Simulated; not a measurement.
Consider GaN.

The calculation's input:

```
crystal:
  lattice:
    - [0.0, 2.2171474665, 2.3280048399]
    - [2.2171474665, 0.0, 2.3280048399]
    - [2.2171474665, 2.2171474665, 0.0]
  atoms:
    - { symbol: Ga, position: [0.0, 0.0, 0.0] }
    - { symbol: "N", position: [0.75, 0.75, 0.75] }
basis:
  ecutwfc: 500
kpoints:
  mp_grid: { grid: [12, 12, 12] }
hamiltonian:
  xc: r2scan
scf:
  occupations: { method: gaussian, width: 0.05 }
output:
  forces: true
  stress: true
  eigenvalues: true
  write_density: true
  write_potential: true
  elf: true
  volumetric_format: npy
```

Launched as:

```sh
dft run input.yaml --threads 1 --pin off --max-ram 2560MiB --backend cpu --events-out ev --progress --plain --runs-dir out
```

Below, planes, directions and counts refer to the conventional cell (a = 3.14 Å, b = 3.14 Å, c = 4.66 Å, α = 90.00°, β = 90.00°, γ = 90.00°).

Space group I-4m2; a cell that goes back to a database of computed crystals (as listed there, or changed since), not necessarily the ambient phase.

Computed with an electronic-structure code, DFT r2SCAN, scalar-relativistic, plane waves, PAW.

### Predict the valence pseudo-density and electron localisation function between the atoms.

Ga–N (1.95 Å): ρ at the midpoint is about 0.74 e/Å³; the ELF peaks at about 0.85 in the valence shell of N, 0.7 Å from its nucleus, and is about 0.50 at the midpoint.

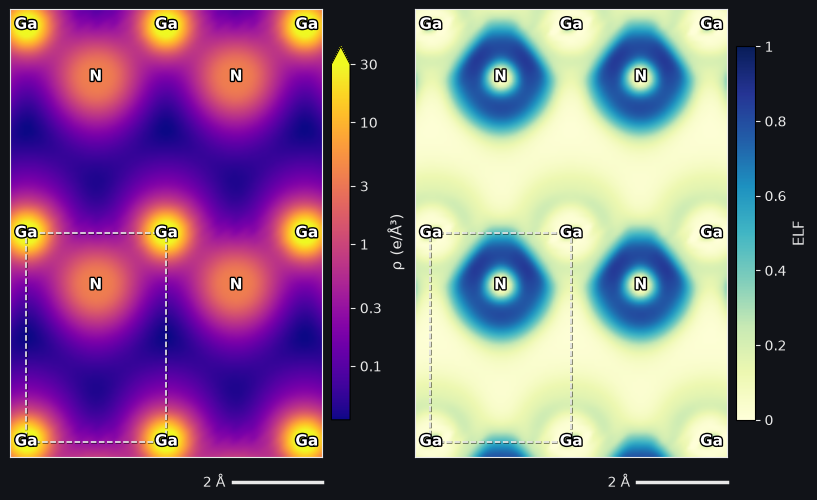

Computed valence pseudo-density and electron localisation function on the (010) plane of the conventional cell, in this order. 

Core electrons are frozen (PAW), and the valence fields are smoothed inside the atomic spheres.

The r2SCAN single point behind this (2 atoms in its input) took 8.8 s of wall time on one thread of Intel Xeon Platinum 8488C (Sapphire Rapids), with a peak memory of 0.46 GiB. The host was shared, so the time is rough. The program was a development build.
